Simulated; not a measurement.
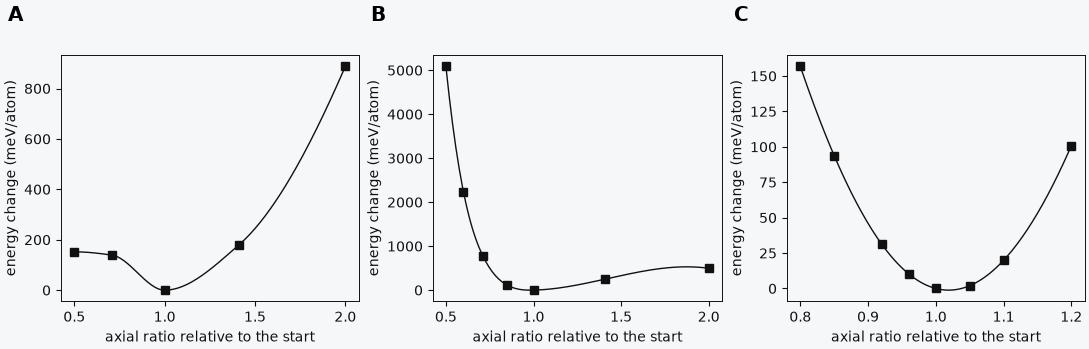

Each panel shows the energy change against relative axial ratio for one of these solids: AlCu, Pm-3m (No. 221), 13.5 Å³/atom, path trigonal; SnO₂, R-3m (No. 166), 14.5 Å³/atom, path axial; YTe, Fm-3m (No. 225), 28.3 Å³/atom, path trigonal.

Calculation: deformation of a crystal at fixed volume, lengths along the axis scaled against those across it, fractional coordinates fixed, by plane-wave density functional theory with PAW datasets, free energies less that of the undisturbed cell, pressure positive in compression; scalar-relativistic. Level: PBEsol, no spin polarisation.

Question: Match the panels to the solids.

Answer: A is YTe (energy change from 0 meV/atom to 887 meV/atom); B is AlCu (energy change from 0 meV/atom to 5086 meV/atom); C is SnO₂ (energy change from 0 meV/atom to 157 meV/atom).

For AlCu, limits of the calculation: atoms far too close at some points of the scan; reference crystal is not relaxed.

For SnO₂, limits of the calculation: reference crystal is not relaxed; the atomic fractions, and in a volume scan the shape, are frozen while scaling, which makes layered, chain and framework solids too stiff.

For YTe, limits of the calculation: reference crystal is not relaxed.

Run times: 20 of the runs behind this (PBEsol single point; inputs of 2 to 3 atoms) took 6.6 to 44 s of wall time each (median 14 s), on one thread of AMD EPYC 7R43 (Zen 3) or Arm Neoverse V2 (where recorded). Some hosts were shared, and the program was a development build.
